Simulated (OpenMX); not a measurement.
## Energy of NbIr along an even scaling of the cell

System: NbIr (2 atoms in the cell).
Method: Kohn-Sham DFT of a periodic cell, PBE, OpenMX 2013 PBE set, no spin polarisation (OpenMX 3.8.5).

The 7 runs differ only in the geometry, by an even scaling of the cell at fixed fractional positions. The structure derives from an entry of the Crystallography Open Database.

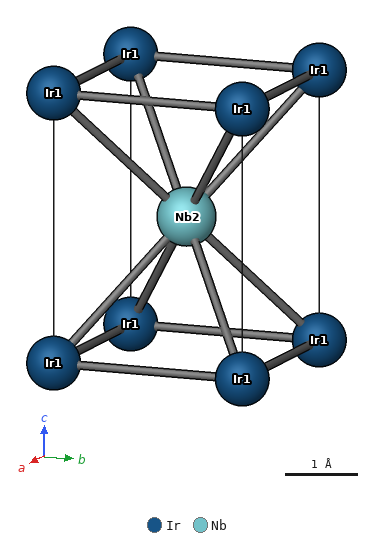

Figure 1. The structure of run 4 (ball-and-stick view of the cell of the calculation, seen slightly off an axis; atoms are numbered from 1 in the order of the input). An atom can appear more than once, as a periodic image.

**Input of run 4**
```
System.CurrrentDirectory             ./
System.Name                          NbIr
DATA.PATH                            ./DFT_DATA13
level.of.stdout                      1
level.of.fileout                     0
Species.Number                       2
<Definition.of.Atomic.Species
  Ir  Ir7.0-s3p2d2f1         Ir_PBE13
  Nb  Nb7.0-s3p2d2           Nb_PBE13
Definition.of.Atomic.Species>

Atoms.Number                         2
Atoms.SpeciesAndCoordinates.Unit     FRAC
<Atoms.SpeciesAndCoordinates
    1  Ir    0.0000000000    0.0000000000    0.0000000000   7.500  7.500
    2  Nb    0.5000000000    0.5000000000    0.5000000000   6.500  6.500
Atoms.SpeciesAndCoordinates>

Atoms.UnitVectors.Unit               Ang
<Atoms.UnitVectors
     2.8503474350    0.0000000000    0.0000000000
     0.0000000000    2.8503474350    0.0000000000
     0.0000000000    0.0000000000    3.8610000000
Atoms.UnitVectors>

scf.XcType                           GGA-PBE
scf.SpinPolarization                 off
scf.ElectronicTemperature            580.226
scf.energycutoff                     400.0
scf.maxIter                          100
scf.EigenvalueSolver                 band
scf.Kgrid                            9 9 7
scf.Mixing.Type                      rmm-diisk
scf.Init.Mixing.Weight               0.05
scf.Min.Mixing.Weight                0.001
scf.Max.Mixing.Weight                0.3
scf.Mixing.History                   25
scf.Mixing.StartPulay                8
scf.criterion                        1.0e-8
scf.stress.tensor                    on
MD.Type                              nomd
```

Command:
```bash
openmx NbIr.dat -nt 1 > NbIr.std
```

Run 6 has the same physical settings and fractional positions; its lattice vectors (Å) are:
```
   2.887856    0.000000    0.000000
   0.000000    2.887856    0.000000
   0.000000    0.000000    3.911808
```

**Results, with one run withheld**

```csv
run,volume per atom (Å³),"free energy per atom, from the lowest run given (meV)"
1,14.743,137.75
2,15.057,82.07
3,15.371,41.59
4,15.684,14.67
5,15.998,0.00
6,16.312,?
7,16.625,2.71
```

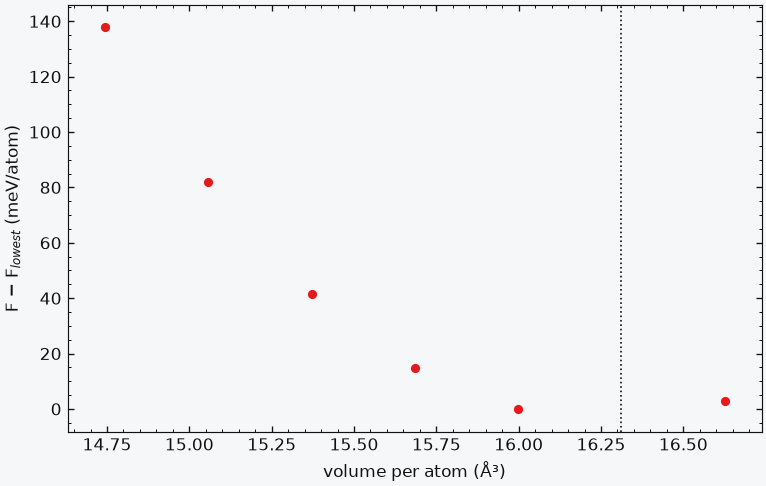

Figure 2. Free energy per atom of the runs given; the dotted line marks run 6.

What should run 6 give?

A cubic polynomial in V^(−2/3) (the Birch–Murnaghan form), fitted to the 6 runs given, misses them by at most 0.04 meV per atom. With x = V^(−2/3) − 0.16045 Å⁻², it reads F = 23.86 + 11855 x + 1.2787e+06 x² + 1.2403e+06 x³ (meV per atom). At run 6 it gives −3.62 meV per atom, and the run itself gives −3.60. The fit has its minimum at 16.264 Å³ per atom, where V d²F/dV² gives 268 GPa. Cell shape and fractional positions are held, so this is the stiffness under even scaling; the relaxed bulk modulus wasn't computed.

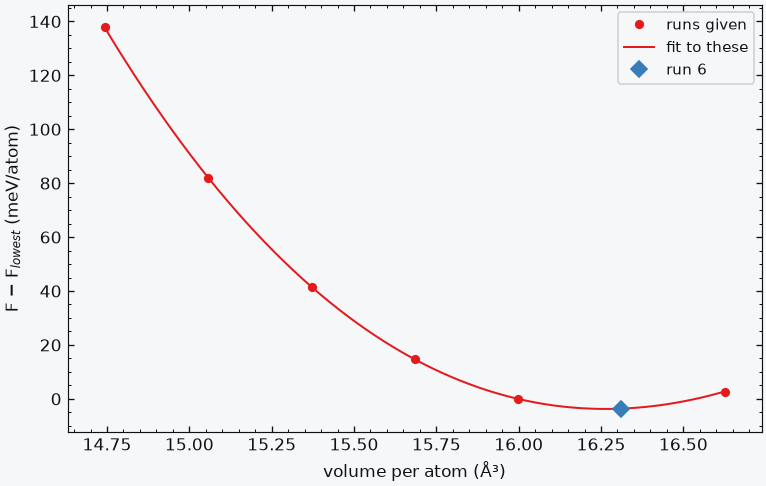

Figure 3. The fit and the withheld run.

**Some lines of the output (run 6)**
```
[...]
  Cell_Volume =    220.153324919534 (Bohr^3)
        Total energy (Hartree) at MD = 1
   kloop=0
   kloop=1
   kloop=283
```

Notes: Spin–orbit coupling is left out, which matters for Ir. With a small basis of atomic orbitals these values can differ much from converged plane-wave results.

Cost: 7 timed runs behind this (PBE single point; inputs of 2 atoms) took 1.9 to 2.7 min of wall time each (median 2.4 min), on one thread of Arm Neoverse V1. The hosts were shared with other jobs.
